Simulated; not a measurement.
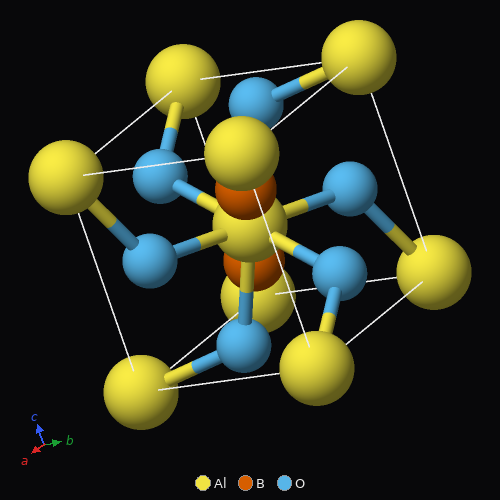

The system is AlBO₃ (R-3c, No. 167; 10 atoms in the cell); the picture shows the reference structure. The energy is mapped over two homogeneous strains (x along [1 0 0], y along [1 2 0], z along [0 0 1] of the conventional cell). The first coordinate is: engineering shear strain xy; the second: strain +e along x and -e along y. Nothing is relaxed (fractional coordinates fixed). The scan uses a 9 × 9 grid; 45 points were computed and 36 follow by symmetry. Points are written as (first, second). Energies are in meV/atom, from the lowest grid point. All numbers below come from DFT PBE, scalar-relativistic, plane waves, PAW. Settings: cutoff 520 eV, k-mesh 6×6×6, gaussian smearing 0.05 eV, no spin polarisation.

Its coordinates:

```xyz
10
Lattice="2.2526 1.3005 4.6404 -2.2526 1.3005 4.6404 0.0000 -2.6011 4.6404" Properties=species:S:1:pos:R:3 pbc="T T T"
Al    0.0000    0.0000    6.9606
Al    0.0000    0.0000    0.0000
B     0.0000    0.0000   10.4409
B     0.0000    0.0000    3.4803
O     0.8663   -1.3005    5.8005
O     0.6931    1.4005    5.8005
O    -1.5594   -0.1000    5.8005
O    -0.8663    1.3005    8.1207
O    -0.6931   -1.4005    8.1207
O     1.5594    0.1000    8.1207
```

The input of one point:

```yaml
crystal:
  lattice:
    - [2.2525776568, 1.3005263165, 4.6404094437]
    - [-2.2525776568, 1.3005263165, 4.6404094437]
    - [0.0, -2.601052633, 4.6404094436]
  atoms:
    - { symbol: Al, position: [0.5, 0.5, 0.5] }
    - { symbol: Al, position: [0.0, 0.0, 0.0] }
    - { symbol: B, position: [0.75, 0.75, 0.75] }
    - { symbol: B, position: [0.25, 0.25, 0.25] }
    - { symbol: O, position: [0.4422870124, 0.0577129876, 0.75] }
    - { symbol: O, position: [0.75, 0.4422870124, 0.0577129876] }
    - { symbol: O, position: [0.0577129876, 0.75, 0.4422870124] }
    - { symbol: O, position: [0.5577129876, 0.9422870124, 0.25] }
    - { symbol: O, position: [0.25, 0.5577129876, 0.9422870124] }
    - { symbol: O, position: [0.9422870124, 0.25, 0.5577129876] }
basis:
  ecutwfc: 520.0
kpoints:
  mp_grid: { grid: [6, 6, 6] }
hamiltonian:
  xc: pbe
scf:
  occupations: { method: gaussian, width: 0.05 }
output:
  forces: true
  stress: true
  eigenvalues: true
  write_density: true
  write_potential: true
  elf: true
  volumetric_format: npy
```

Range: engineering shear strain xy from −22.0 to 22.0 %; strain +e along x and -e along y from −11.00 to 11.00 %.

### Predict the map.

The lowest grid point is at (0.0 %, 0.00 %). No other kind of well shows on this grid. The highest grid point, (−22.0 %, −11.00 %), lies 619 meV/atom above the lowest. Round the minimum the two coordinates are nearly uncoupled. The gap on the k-mesh is 5.9 eV at the lowest point and runs from 3.3 to 5.9 eV over the map.

```tsv
second ↓, first →	−22.0	−16.5	−11.0	−5.5	0.0	5.5	11.0	16.5	22.0
11.00	563	446	364	317	301	317	364	446	563
8.25	431	312	230	181	165	181	230	312	431
5.50	343	222	138	88	72	88	138	222	343
2.75	295	172	86	35	18	35	86	172	295
0.00	287	159	70	17	0	17	70	159	287
−2.75	315	183	90	35	17	35	90	183	315
−5.50	381	242	145	87	68	87	145	242	381
−8.25	482	336	234	174	154	174	234	336	482
−11.00	619	465	357	294	273	294	357	465	619
```

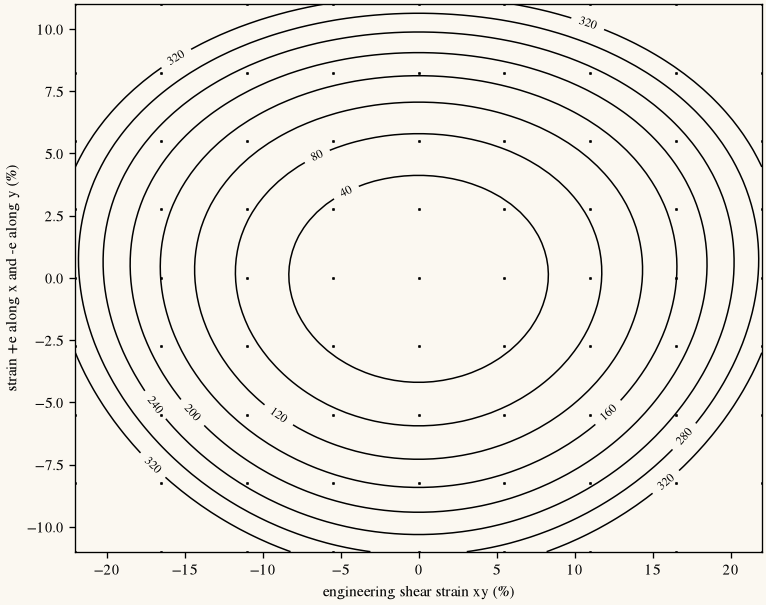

Drawn: contour lines labelled in meV/atom (none above 320), dots at the grid points. Between grid points the surface is interpolated.

The whole map (45 points run) took 6.8 min on 2 threads of Arm Neoverse V2, with other jobs on the host.
